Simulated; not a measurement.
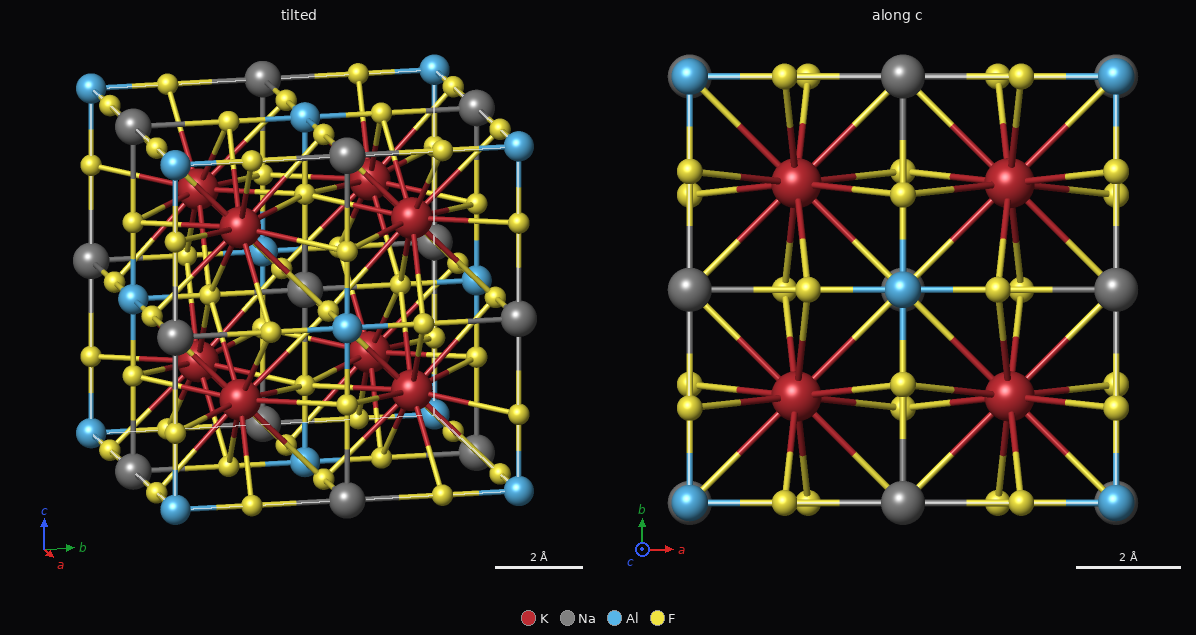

Ball-and-stick representation of a periodic structure, projected slightly off an axis and along the c axis. Lines trace the edges of the conventional unit cell. Cell: a = 8.22 Å, b = 8.22 Å, c = 8.22 Å, α = 90.00°, β = 90.00°, γ = 90.00°.

Note that this is a structure as deposited in the Crystallography Open Database, scaled to 103.9 % of the listed volume, and that it hasn't been relaxed. It went into a calculation with the program.

### Give a description of the structure.

Its composition is K2NaAlF6. It takes space group Fm-3m (No. 225) on a face-centred cubic lattice. Among the common structure types it is double perovskite (elpasolite, K₂NaAlF₆ type). One cell contains 8 K, 4 Na, 4 Al, 24 F, 40 atoms in all. The coordination shell of K holds twelve F at about 2.9 Å. Na bonds to six F in an octahedral arrangement at about 2.3 Å. Each Al atom is coordinated by six F in an octahedral arrangement at about 1.8 Å. Each F has four K, one Na and one Al in a distorted octahedral arrangement (about 2.9 Å to K, 2.3 Å to Na, 1.8 Å to Al). With all bonds counted the structure is a three-dimensional framework. Leaving out the bonds to K and Na, what remains is separate AlF6 groups.

Level of theory and settings: unnamed code, DFT, PAW plane waves, PBE, plane waves up to 420 eV, k-points about 0.22 Å⁻¹ apart, Fermi-Dirac smearing of 0.1 eV, no spin polarisation.

### Is the electronic structure metallic or gapped?

An insulator at this level, with a gap of 6.95 eV on the k-mesh.

### What Bader charges do the atoms carry?

K +0.89 e; Na +0.90 e; Al +2.60 e; F -0.88 e.

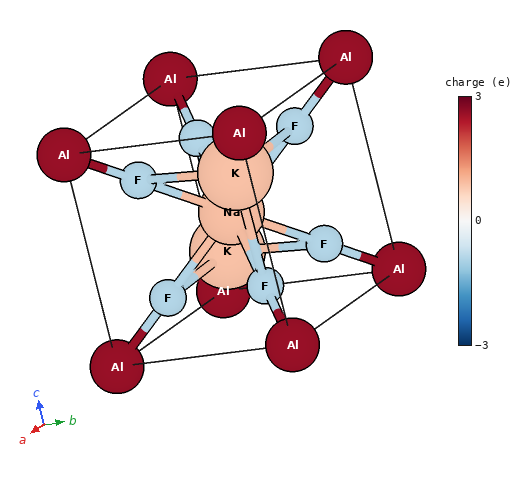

The atoms coloured by those charges. The run's cell of 10 atoms is drawn, so axes and origin can differ from the first picture.

### Is this an equilibrium geometry for the method given?

No. The largest force is 0.11 eV/Å, on F. The pressure is 1.0 GPa, so the cell would expand.

Cost: the run behind this (10 atoms in its input) took 44 s of wall time on one thread (processor not recorded). The program was a development build.
